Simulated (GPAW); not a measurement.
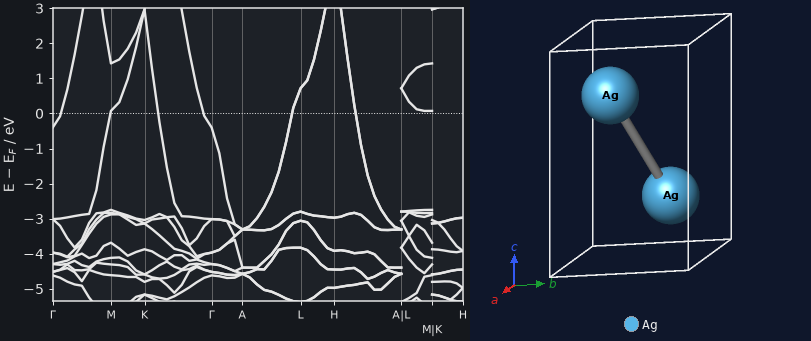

Band structure, beside the structure. Energies are counted from the Fermi level.

System: hcp Ag, space group P6_3/mmc (No. 194), 2 atoms in the cell; a = 2.930 Å, c = 4.790 Å (hexagonal axes).

Computed with GPAW 26.7.0: PBEsol, PAW data sets generated in the run's folder for this functional, no spin polarisation, no spin-orbit coupling, 8×8×5 k mesh, 600 eV cutoff, Fermi-Dirac smearing of 0.05 eV.

> Does this material conduct, going by its bands?

A metal: 2 bands cross the Fermi level along this path.

The k mesh is thin for a metal, so its Fermi level is uncertain. The cell is at −6 GPa in this functional. This isn't the form of Ag at room conditions, which is fcc. Bands are joined in order of energy, so crossings between the computed points show as kinks or gaps.

The PBEsol band structure behind this (2 atoms in its input) took 57 s on one thread of Arm Neoverse V1. The host was shared with other jobs, which can slow a run.
